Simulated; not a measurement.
## Electronic structure of TiO2 in real space

Input

```
crystal:
  lattice:
    - [2.6847585539, -2.6847645963, -0.0201584547]
    - [2.6847585539, 2.6847645963, -0.0201584547]
    - [-2.6485578781, 0.0, 4.8501018565]
  atoms:
    - { symbol: Ti, position: [0.124886519, 0.8741583834, 0.2500002031] }
    - { symbol: Ti, position: [0.875113481, 0.1258416166, 0.7499997969] }
    - { symbol: O, position: [0.3286203289, 0.0836421517, 0.6622696427] }
    - { symbol: O, position: [0.6713796711, 0.9163578483, 0.3377303573] }
    - { symbol: O, position: [0.9191892804, 0.6491150326, 0.8377293363] }
    - { symbol: O, position: [0.0808107196, 0.3508849674, 0.1622706637] }
basis:
  ecutwfc: 500
kpoints:
  mp_grid: { grid: [6, 6, 6] }
hamiltonian:
  xc: r2scan
  hubbard: { sites: [{ species: Ti, l: d, u_eff: 4.0 }] }
scf:
  occupations: { method: gaussian, width: 0.05 }
output:
  forces: true
  stress: true
  eigenvalues: true
  write_density: true
  write_potential: true
  elf: true
  volumetric_format: npy
```

Run with:

```sh
dft run input.yaml --threads 2 --pin off --max-ram 5120MiB --backend cpu --events-out ev --progress --plain --runs-dir out
```

Below, planes, directions and counts refer to the standardised cell (a = 10.38 Å, b = 3.80 Å, c = 3.80 Å, α = 90.00°, β = 111.46°, γ = 90.00°).

Space group P-1; a cell that goes back to a database of computed crystals (as listed there, or changed since), not necessarily the ambient phase; not relaxed (largest force 1.9 eV/Å); computed without spin polarisation; Hubbard U of 4 eV on Ti d only.

Method: DFT r2SCAN+U, scalar-relativistic, plane waves, PAW.

The density is the valence pseudo-density of a PAW calculation; it isn't the true density close to the nuclei.

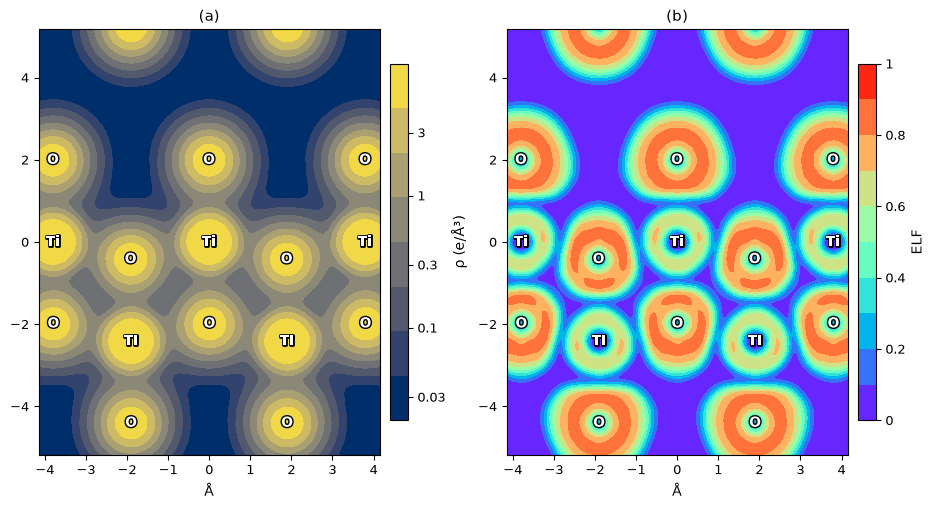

Figure 1. (a) valence pseudo-density; (b) ELF on the (101̄) plane of the standardised cell.

**What does the map show?**

The plane passes through Ti and O nuclei.
Ti–O (1.94 Å): ρ is about 0.74 e/Å³ halfway; the ELF peaks at about 0.85 in the valence shell of O, 0.6 Å from its nucleus, and is about 0.25 at the midpoint (no shared electron pair shows on this line).
Ti–O (1.99 Å): the density is about 0.66 e/Å³ at the midpoint; the ELF peaks at about 0.85 in the valence shell of O, 0.6 Å from its nucleus, and is about 0.20 at the midpoint (no localised pair shows between them).
Between the atoms the lowest density in this plane is 0.02 e/Å³.
The features right at Ti lie inside the PAW spheres, where the map follows smoothed inner orbitals and isn't to be read closely.

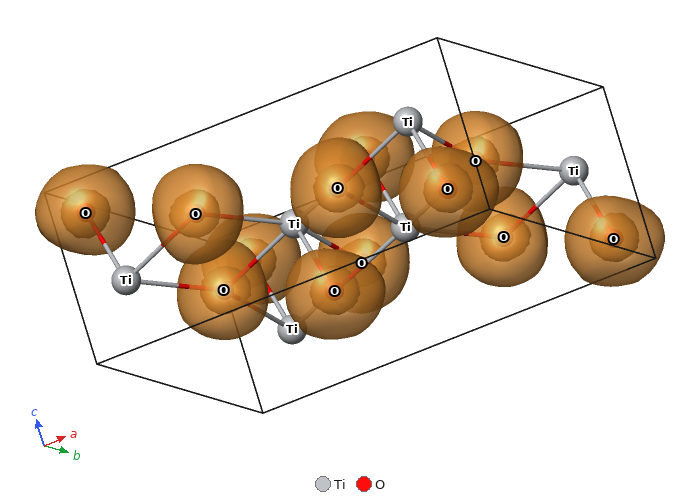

Figure 2. Isosurface of the ELF at 0.75 (orange), seen at an oblique angle. Only the valence region is drawn (cores and ρ < 0.01 e/Å³ removed). Sticks mark near contacts.

**Identify the bonds, lone pairs and shells in this picture.**

The surface consists of eight regions wrapped around O (the valence shell of each), counted in one cell of 12 atoms. Regions shared between cells count once. Profiles from the grid: Ti–O (1.87 Å): the ELF peaks at about 0.85 in the valence shell of O, 0.6 Å from its nucleus, and is about 0.25 at the midpoint (no shared electron pair shows on this line).

**Does the calculation make it a metal, or give it a gap?**

It is gapped, with a Kohn–Sham gap of 3.2 eV at the computed k-points, an upper bound to the gap of this method.

Time and hardware: the r2SCAN+U single point behind this (6 atoms in its input) took 27 s on 2 threads of Arm Neoverse V2, with a peak memory of 0.88 GiB. The host was shared, and the program was a development build.
